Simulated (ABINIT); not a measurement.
**Geometry relaxation, with input and output: HgTe (part 3 of 3)**

The same run, continued: HgTe (F-43m, 2 atoms in the cell); Kohn-Sham DFT of a periodic cell, PBE, PseudoDojo NC SR PBE v0.4.1 standard, no spin polarisation (ABINIT 10.8.3); cutoff 1088.46 eV, 5×5×5 k-mesh, fermi-dirac of 0.05 eV. The structure derives from an entry of the Crystallography Open Database.

Geometry of the input (Å; fractional positions):
```
0.0000  3.2145  3.2145
3.2145  0.0000  3.2145
3.2145  3.2145  0.0000
Hg 0.0000  0.0000  0.0000
Te 0.7500  0.7500  0.7500
```

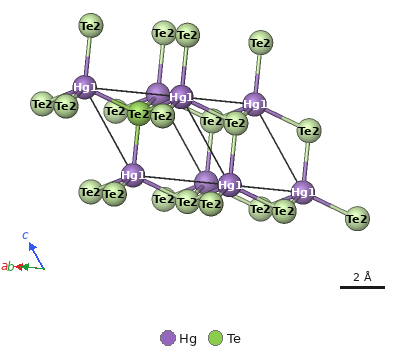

Fig. 1: The geometry at step 2 of the log (ball-and-stick view of the cell of the calculation, seen at an oblique angle; neighbours outside the cell are drawn fainter; atoms are numbered from 1 in the order of the input).

Trajectory as extended XYZ (Å, eV, eV/Å), 5 frames, from step=0 to step=4:
```
2
Lattice="0.0000 3.2145 3.2145 3.2145 0.0000 3.2145 3.2145 3.2145 0.0000" Properties=species:S:1:pos:R:3:forces:R:3 step=0 energy=-7387.52354
Hg    0.0000    0.0000    0.0000    0.0000   0.0000   0.0000
Te    4.8217    4.8217    4.8217    0.0000   0.0000   0.0000
2
Lattice="0.0000 3.2301 3.2301 3.2301 0.0000 3.2301 3.2301 3.2301 0.0000" Properties=species:S:1:pos:R:3:forces:R:3 step=1 energy=-7387.55005
Hg    0.0000    0.0000    0.0000    0.0000   0.0000   0.0000
Te    4.8452    4.8452    4.8452    0.0000   0.0000   0.0000
2
Lattice="0.0000 3.3144 3.3144 3.3144 0.0000 3.3144 3.3144 3.3144 0.0000" Properties=species:S:1:pos:R:3:forces:R:3 step=2 energy=-7387.62137
Hg    0.0000    0.0000    0.0000    0.0000   0.0000   0.0000
Te    4.9717    4.9717    4.9717    0.0000   0.0000   0.0000
2
Lattice="0.0000 3.3282 3.3282 3.3282 0.0000 3.3282 3.3282 3.3282 0.0000" Properties=species:S:1:pos:R:3:forces:R:3 step=3 energy=-7387.62302
Hg    0.0000    0.0000    0.0000    0.0000   0.0000   0.0000
Te    4.9922    4.9922    4.9922    0.0000   0.0000   0.0000
2
Lattice="0.0000 3.3305 3.3305 3.3305 0.0000 3.3305 3.3305 3.3305 0.0000" Properties=species:S:1:pos:R:3:forces:R:3 step=4 energy=-7387.62305
Hg    0.0000    0.0000    0.0000    0.0000   0.0000   0.0000
Te    4.9958    4.9958    4.9958    0.0000   0.0000   0.0000
```

Summary:

```csv
quantity,value
outcome,converged
space group (tolerance 0.01 Å),F-43m (216)
electrons treated,36
free energy,−7387.6231 eV
Fermi energy,3.851 eV
gap on the k-point mesh,none (metallic)
pressure,0.00 GPa
final volume,73.89 Å³
largest force (length of the vector) at the end,under 0.001 eV/Å
final cell,"a = 4.710 Å, b = 4.710 Å, c = 4.710 Å, α = 60.00°, β = 60.00°, γ = 60.00°"
hardware,"4 threads of Arm Neoverse V2, 24 GiB of memory available, shared host"
```

Remarks:

Spin–orbit coupling is left out, which matters for Hg.
